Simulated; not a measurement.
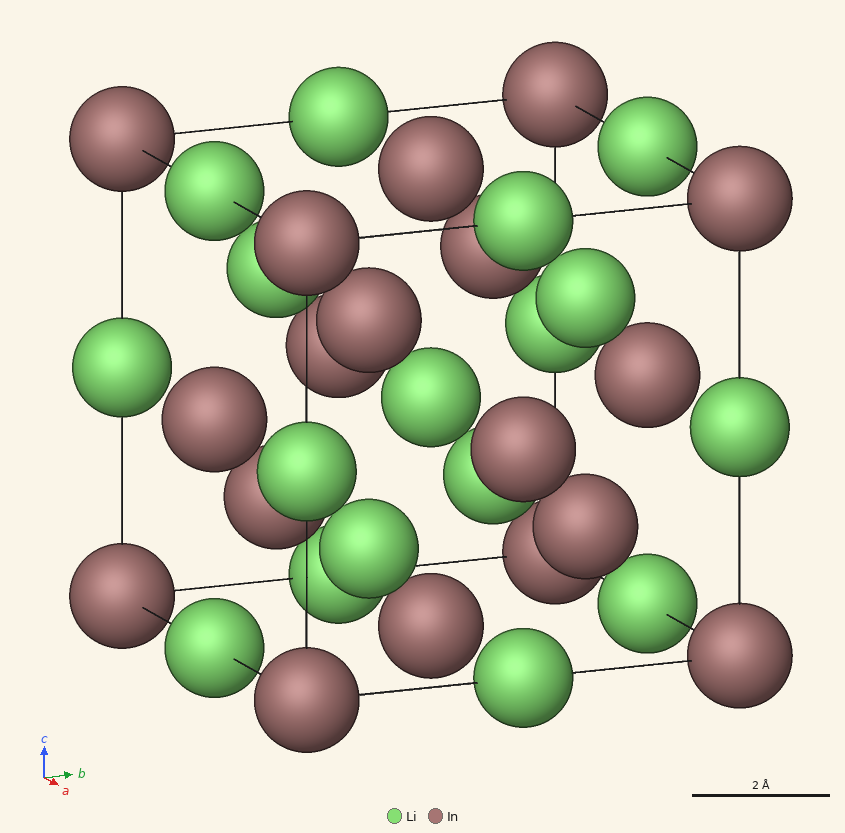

An orthographic spheres-only view of the structure, slightly off an axis. The lines enclose the conventional unit cell; boundary atoms appear with their images.

LiIn, space group Fd-3m (No. 227), a = 6.899 Å, b = 6.899 Å, c = 6.899 Å, α = 90.00°, β = 90.00°, γ = 90.00°. The model was built from a structure as deposited in the Crystallography Open Database. Earlier steps of the study may have refined or changed the cell and positions. A calculation with the program used it as input.

This one geometry was computed with an electronic-structure code (DFT, plane waves, PAW) at four levels of theory: PBE, LDA, PBE with spin-orbit coupling and r2SCAN.

Question: Which level gives the highest pressure at this volume, and what does that say about its equilibrium volume?

Answer: Highest: PBE (0.0 GPa) and PBE with spin-orbit coupling (-0.1 GPa), which points to the largest equilibrium volume. Lowest, with the smallest volume: LDA (-3.5 GPa). Levels within 0.5 GPa of each other can't be told apart.

Question: How does the band gap change with the level of theory?

Answer: All levels give a metal.

Question: Collect the results in a table.

Answer:
| level | cutoff (eV) | k-mesh of the run's cell | gap (eV) | pressure (GPa) |
| --- | --- | --- | --- | --- |
| PBE | 420 | 12×12×12 | metal | 0.0 |
| LDA | 420 | 12×12×12 | metal | -3.5 |
| PBE with spin-orbit coupling | 420 | 12×12×12 | metal | -0.1 |
| r2SCAN | 500 | 12×12×12 | metal | -1.1 |

Gaps are taken on the k-mesh, the band path or extra points of each run.

Wall time of the runs with 4 atoms in the input: LDA single point, 59 s; PBE single point, 63 s; r2SCAN single point, 90 s; PBE single point with spin-orbit coupling, 1.7 min. They ran on one thread (processor not recorded). Launch command: `dft run input.yaml --threads 1 --pin off --max-ram 2560MiB --backend cpu --events-out ev --progress --plain --runs-dir out`. Each time covers all that its run computed. The program was a development build.
